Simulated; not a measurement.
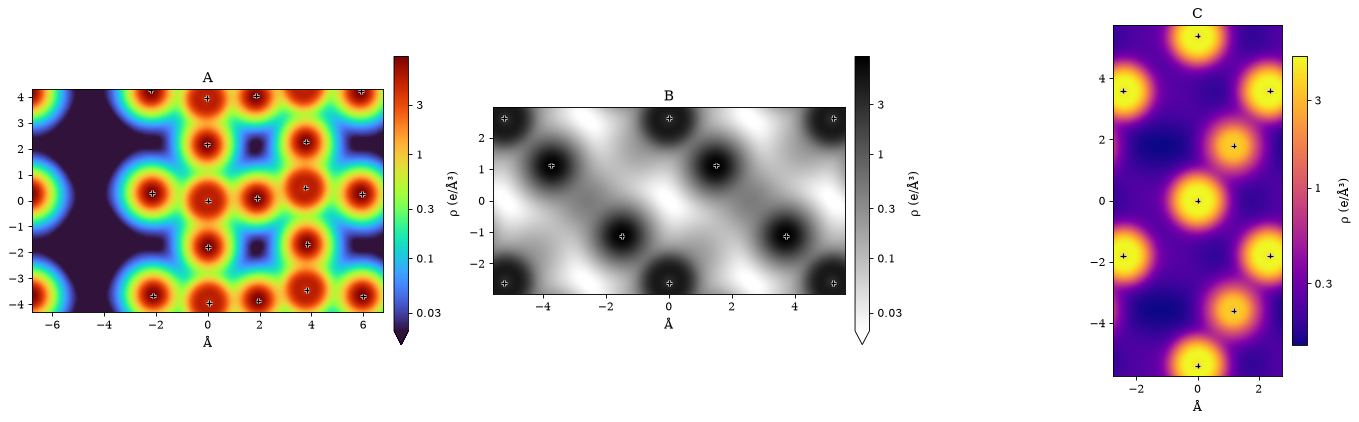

The valence electron density of 3 systems, each on a plane through atoms (crosses mark nuclei in the plane).

Theory: DFT PBEsol, scalar-relativistic, plane waves, PAW.

System 1: TaO2, the (001) plane of the conventional cell. Space group P4₂/mnm; a point of a scan over the structure, not its minimum; a structure from a database of computed crystals, not necessarily the ambient phase; computed pressure about −9 GPa in this cell; PAW files of the earlier set (soft_1).

System 2: Nb2N, the (110) plane of the conventional cell. Space group P-3m1; a structure from a database of computed crystals, not necessarily the ambient phase; computed without spin polarisation; PAW files of the earlier set (soft_1).

```xyz
3
Lattice="3.1142 0.0000 0.0000 -1.5571 2.6970 0.0000 0.0000 0.0000 4.7993" Properties=species:S:1:pos:R:3 pbc="T T T"
Nb    1.5571    0.8990    1.2184
Nb    0.0000    1.7980    3.5809
N     0.0000    0.0000    2.3996
```

System 3: Nb2O5, the (010) plane of the conventional cell. Space group Cm; a point of a scan over the structure, not its minimum; a structure from a database of computed crystals, not necessarily the ambient phase; not relaxed (largest force 0.8 eV/Å); PAW files of the earlier set (soft_1).

```
Nb O
1.0
    12.86677    0.00000    0.02025
     0.00000    3.82067    0.00000
    -0.05193    0.00000    3.95965
Nb O
4 10
Direct
  0.35286 0.50000 0.93885
  0.85286 0.00000 0.93885
  0.14612 0.00000 0.06460
  0.64612 0.50000 0.06460
  0.35269 0.50000 0.48690
  0.85269 0.00000 0.48690
  0.15037 0.00000 0.51338
  0.65037 0.50000 0.51338
  0.00148 0.00000 0.96279
  0.50148 0.50000 0.96279
  0.18551 0.50000 0.01226
  0.68551 0.00000 0.01226
  0.31585 0.00000 0.00467
  0.81585 0.50000 0.00467
```

**Which map belongs to which system?**

Panel A is system 3, Nb2O5: the plane holds Nb and O. Nb–O (1.79 Å): the density is about 1.5 e/Å³ at the midpoint. Panel B is system 1, TaO2: the plane holds Ta and O. Ta–O (2.12 Å): ρ at the midpoint is about 0.63 e/Å³. Panel C is system 2, Nb2N: the plane holds Nb and N. Nb–N (2.15 Å): ρ is about 0.63 e/Å³ halfway.

Wall time of the runs: PBEsol single point (2 runs, 6 to 7 atoms), 11 to 24 s each; PBEsol cell relaxation (3 atoms), 18 s. They ran on 4 threads of Arm Neoverse V1 or Arm Neoverse V2. Launch command: `dft run input.yaml --threads 4 --pin off --max-ram 8192MiB --backend cpu --events-out ev --progress --plain --runs-dir out`. Each time covers all that its run computed. The hosts were shared, so the times are rough. The program was a development build.
